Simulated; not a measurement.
Structure data:

```cif
data_structure
_symmetry_space_group_name_H-M 'R 3 m :H'
_symmetry_Int_Tables_number 160
_cell_length_a 4.0435
_cell_length_b 4.0435
_cell_length_c 26.0584
_cell_angle_alpha 90.000
_cell_angle_beta 90.000
_cell_angle_gamma 120.000
_cell_volume 368.98
loop_
_atom_site_label
_atom_site_type_symbol
_atom_site_symmetry_multiplicity
_atom_site_Wyckoff_symbol
_atom_site_fract_x
_atom_site_fract_y
_atom_site_fract_z
_atom_site_occupancy
In1 In 3 a 0.66667 0.33333 0.33093 1
In2 In 3 a 0.66667 0.33333 0.22356 1
Se1 Se 3 a 0.33333 0.66667 0.04590 1
Se2 Se 3 a 0.00000 0.00000 0.17525 1
```

Before looking at a picture, describe the arrangement of atoms.

Answer. Its composition is InSe. The atoms follow space group R3m (No. 160); the Bravais lattice is rhombohedral (trigonal R). With Z = 6, the cell contains 6 In, 6 Se. Each In atom has three Se and one In in a distorted tetrahedral arrangement (2.65 Å to Se, 2.80 Å to In) around it. Each Se has three In in a trigonal pyramidal arrangement at 2.65 Å. The contacts within bonding distance build InSe layers parallel to (001).

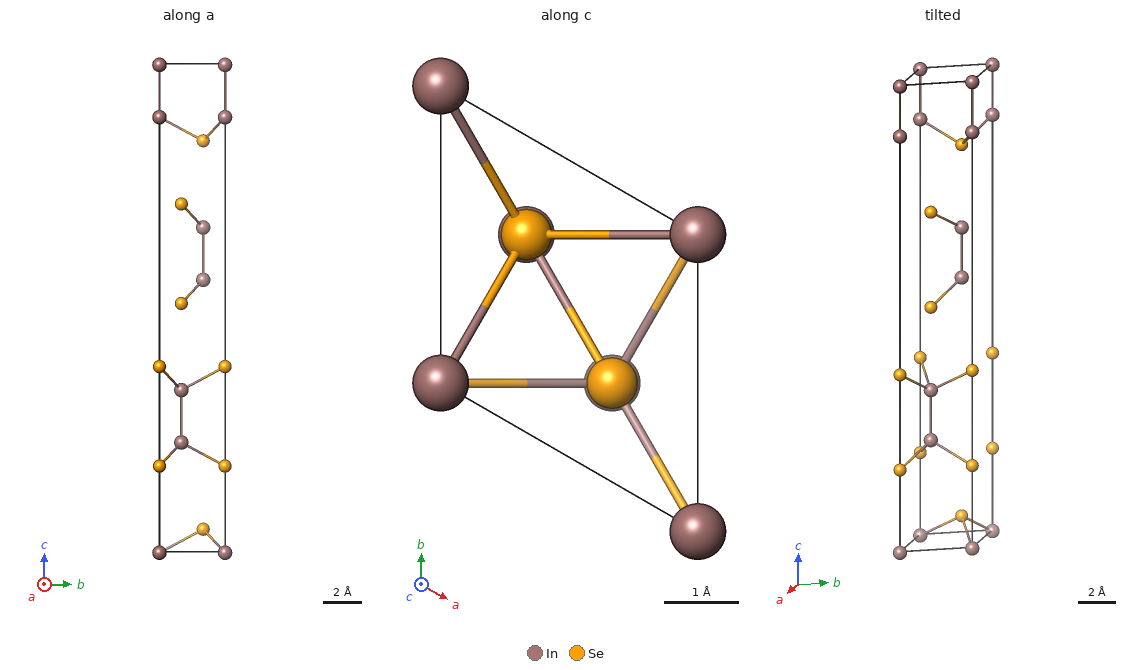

We look at a ball-and-stick model of the crystal along the a axis, along the c axis and slightly off an axis. One conventional unit cell is framed, with atoms on its boundary repeated. Colours: indium brown, selenium orange.

The structure was taken from an entry, possibly a prediction, of the Crystallography Open Database. Earlier steps of the study, as a rule a relaxation of our own, may have changed the cell and positions, so they can lie some per cent off the listed ones. The program was used for an electronic-structure calculation on it.

Timing: a run of the r2SCAN single point behind this (12 atoms in its input) needed 50 s (wall time) on one thread of AMD EPYC 9R45 (Zen 5), with a peak memory of 1.5 GiB. The command was `dft run input.yaml --threads 1 --pin off --max-ram 2560MiB --backend cpu --events-out ev --progress --plain --runs-dir out`. The host was shared, so the time is rough. The program was a development build.
